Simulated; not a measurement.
A series of calculations on InRh

Part 1: Vibrations

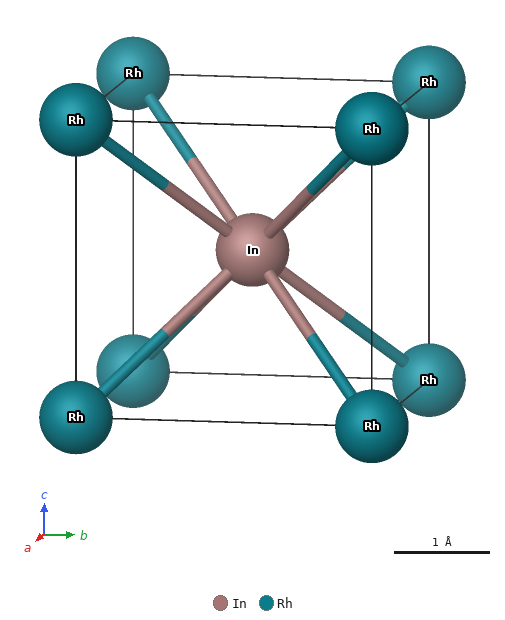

Phonons of solid InRh relaxed at 3 GPa, space group Pm-3m (No. 221), at the zone centre. The picture is a ball-and-stick view of the cell of the calculation, seen slightly off an axis.

Level of theory: DFT PBEsol, scalar-relativistic, plane waves, PAW.

Input
```yaml
crystal:
  lattice:
    - [3.1725476909, 0.0, 0.0]
    - [0.0, 3.1725476909, 0.0]
    - [0.0, 0.0, 3.1725476909]
  atoms:
    - { symbol: In, position: [0.5, 0.5, 0.5] }
    - { symbol: Rh, position: [0.0, 0.0, 0.0] }
basis:
  ecutwfc: 420
kpoints:
  mp_grid: { grid: [14, 14, 14] }
hamiltonian:
  xc: pbesol
scf:
  occupations: { method: fermi_dirac, width: 0.15 }
output:
  eigenvalues: true
phonons:
  method: dfpt
  eigenvectors: true
```

Launched with:
```bash
dft run input.yaml --threads 1 --pin off --max-ram 3072MiB --backend cpu --events-out ev --progress --plain --runs-dir out
```

The frequencies depend somewhat on the k-mesh and the smearing.

**Give the spectrum at this point.**

The calculation's cell holds 2 atoms, so there are 3 optical modes, in 1 level. The optical modes span T₁u. No level is unstable.

| level | symmetry | frequency (cm⁻¹) | activity |
| --- | --- | --- | --- |
| 1 | T₁u | 186 | infrared-active |

In this calculation the crystal has no gap, so free carriers would screen its infrared response.

The displacement patterns (one member of each degenerate set):

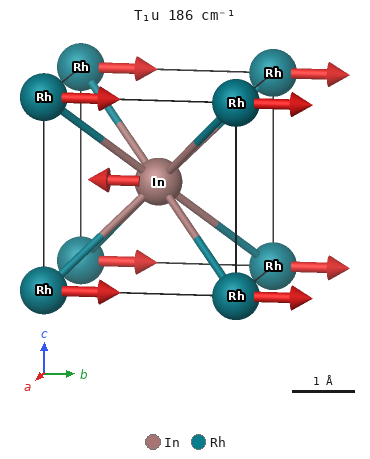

Part 2: Vibrations

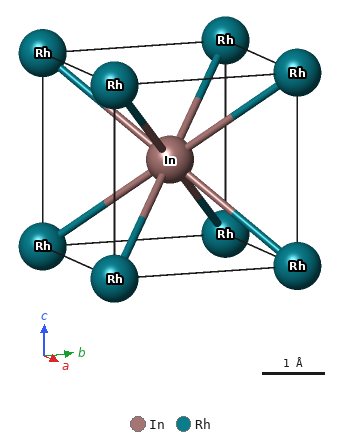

Lattice vibrations of crystalline InRh at 0.98 times its rest volume, at the zone centre. Style: ball-and-stick. Shown: the cell of the calculation, slightly off an axis.

The calculation used DFT PBEsol, scalar-relativistic, plane waves, PAW. Set-up: plane-wave cutoff 420 eV; k-point mesh 14 × 14 × 14; occupations fermi dirac; smearing width 0.15 eV; no spin polarisation.

The frequencies depend somewhat on the k-mesh and the smearing.

Question: Give the spectrum at this point.

Answer: The calculation's cell holds 2 atoms, so there are 3 optical modes, in 1 level. The optical modes span T₁u. No level is unstable.

| level | symmetry | frequency (cm⁻¹) | activity |
| --- | --- | --- | --- |
| 1 | T₁u | 187 | infrared-active |

In this calculation the crystal has no gap, so free carriers would screen its infrared response.

The modes drawn as arrows (one member of each degenerate set):

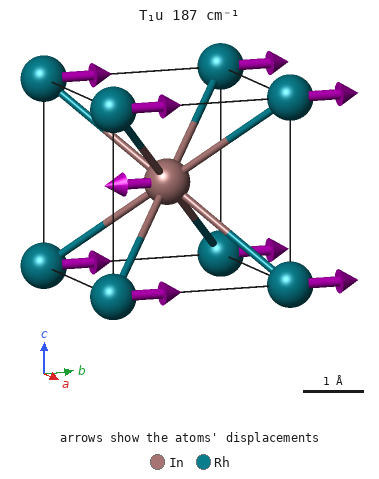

Part 3: One mode

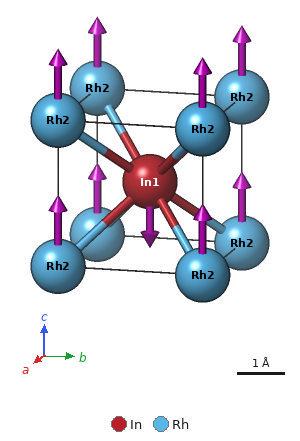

One vibrational mode of crystalline InRh at the zone centre. The purple arrows give the relative displacements of the atoms. Style: ball-and-stick. Shown: the cell of the calculation, slightly off an axis.

These are results of DFT PBEsol, scalar-relativistic, plane waves, PAW, not measurements.

The input:
```yaml
crystal:
  lattice:
    - [3.1902011062, 0.0, 0.0]
    - [0.0, 3.1902011062, 0.0]
    - [0.0, 0.0, 3.1902011062]
  atoms:
    - { symbol: In, position: [0.5, 0.5, 0.5] }
    - { symbol: Rh, position: [0.0, 0.0, 0.0] }
basis:
  ecutwfc: 420
kpoints:
  mp_grid: { grid: [14, 14, 14] }
hamiltonian:
  xc: pbesol
scf:
  occupations: { method: fermi_dirac, width: 0.15 }
output:
  eigenvalues: true
phonons:
  method: dfpt
  eigenvectors: true
```

Run as
```bash
dft run input.yaml --threads 1 --pin off --max-ram 3072MiB --backend cpu --events-out ev --progress --plain --runs-dir out
```

The frequencies depend somewhat on the k-mesh and the smearing.

Give the symmetry, activity and frequency of this mode.

Answer. This is the T₁u mode (triply degenerate; one member of the set is drawn) at 178 cm⁻¹, the only optical level, infrared-active by symmetry. The Rh sublattice moves against the In sublattice, along c; the kinetic energy is shared as Rh 53 %, In 47 %. In this calculation the crystal has no gap, so free carriers would screen its infrared response.

Part 4: Softest mode

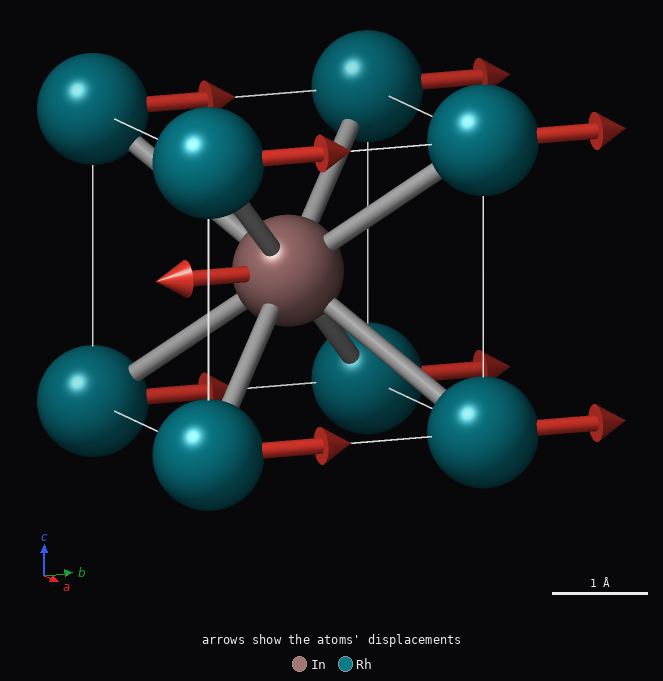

The lowest optical mode of a crystal of InRh relaxed at 10 GPa, space group Pm-3m (No. 221), at the zone centre. The red arrows give the relative displacements of the atoms. A ball-and-stick model of the cell of the calculation, seen slightly off an axis.

These are results of DFT PBEsol, scalar-relativistic, plane waves, PAW, not measurements. Settings: plane-wave cutoff 420 eV; k-point mesh 14 × 14 × 14; occupations fermi dirac; smearing width 0.15 eV; target pressure 10 GPa; no spin polarisation.

The frequencies depend somewhat on the k-mesh and the smearing.

**Is this crystal at a minimum with respect to the drawn distortion?**

Yes: this softest mode has a real frequency, and so have all others here. That speaks for this wave vector alone: the rest of the zone isn't judged here. This is the T₁u mode (triply degenerate; one member of the set is drawn) at 202 cm⁻¹, the only optical level, infrared-active by symmetry. The Rh sublattice moves against the In sublattice, along b; the kinetic energy is shared as Rh 53 %, In 47 %. In this calculation the crystal has no gap, so free carriers would screen its infrared response.

Part 5: Softest mode

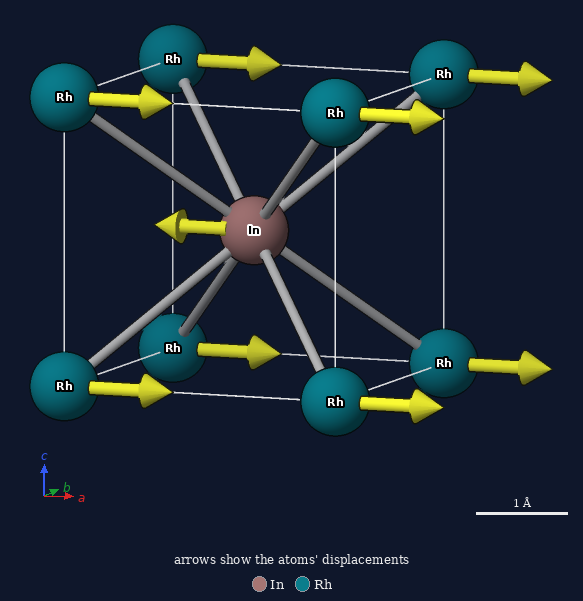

The lowest optical mode of solid InRh at 1.02 times its rest volume, space group Pm-3m (No. 221), at the zone centre. Displacements are drawn as yellow arrows; their common scale and sign are arbitrary. A ball-and-stick model of the cell of the calculation, seen slightly off an axis.

Theory: DFT PBEsol, scalar-relativistic, plane waves, PAW.

The input:
```yaml
crystal:
  lattice:
    - [3.2113288815, 0.0, 0.0]
    - [0.0, 3.2113288815, 0.0]
    - [0.0, 0.0, 3.2113288815]
  atoms:
    - { symbol: In, position: [0.5, 0.5, 0.5] }
    - { symbol: Rh, position: [0.0, 0.0, 0.0] }
basis:
  ecutwfc: 420
kpoints:
  mp_grid: { grid: [14, 14, 14] }
hamiltonian:
  xc: pbesol
scf:
  occupations: { method: fermi_dirac, width: 0.15 }
output:
  eigenvalues: true
phonons:
  method: dfpt
  eigenvectors: true
```

Launched with:
```bash
dft run input.yaml --threads 1 --pin off --max-ram 3072MiB --backend cpu --events-out ev --progress --plain --runs-dir out
```

The frequencies depend somewhat on the k-mesh and the smearing.

> Is the structure stable against all modes at this point?

Yes: this softest mode has a real frequency, and so have all others here. That speaks for this wave vector alone: the rest of the zone isn't judged here. This is the T₁u mode (triply degenerate; one member of the set is drawn) at 169 cm⁻¹, the only optical level, infrared-active by symmetry. The Rh sublattice moves against the In sublattice, along a; the kinetic energy is shared as Rh 53 %, In 47 %. In this calculation the crystal has no gap, so free carriers would screen its infrared response.

Time and hardware: 5 timed runs behind this (PBEsol phonon) took 49 to 85 s of wall time each (median 50 s), on one thread of Arm Neoverse N1 or Arm Neoverse V1. The hosts were shared, and the program was a development build.
